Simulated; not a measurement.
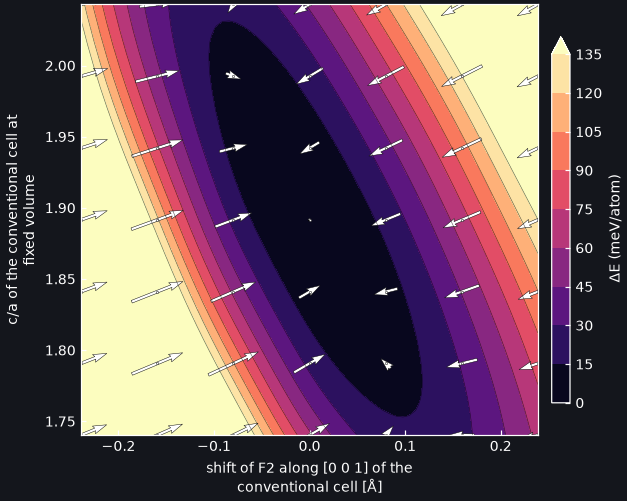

Energy landscape of PbF4 (I4/mmm, No. 139; 5 atoms in the cell). 
- The energy is mapped over a free internal coordinate and the cell.
- First axis: shift of F2 along [0 0 1] of the conventional cell, Cartesian (0 0 1), its symmetry partners moved as symmetry demands (measured in the relaxed cell). Second axis: c/a of the conventional cell at fixed volume.
- Nothing is relaxed (all other coordinates fixed).
- Grid: 7 × 7 points.
- Points are written as (first, second).
- Energies: meV/atom, counted from the lowest grid point.
- The band gap closes in part of the range.
- Theory: DFT PBE+D3(BJ), scalar-relativistic, plane waves, PAW. Settings: cutoff 520 eV, k-mesh 10×10×10, gaussian smearing 0.05 eV, no spin polarisation.

The picture shows filled contours, dots at the grid points, arrows along the force (downhill), their lengths compressed, one colour for all values above the top of the scale. Between grid points the surface is interpolated. 

**What does the map say about the system?**

The lowest grid point is at (0.000 Å, 1.892). It is the only kind of minimum in the scanned range. The highest grid point, (−0.239 Å, 1.740), lies 746 meV/atom above the lowest.

Time for the 49 points that were run: 14 min on 1 thread of Arm Neoverse V1 (shared host).
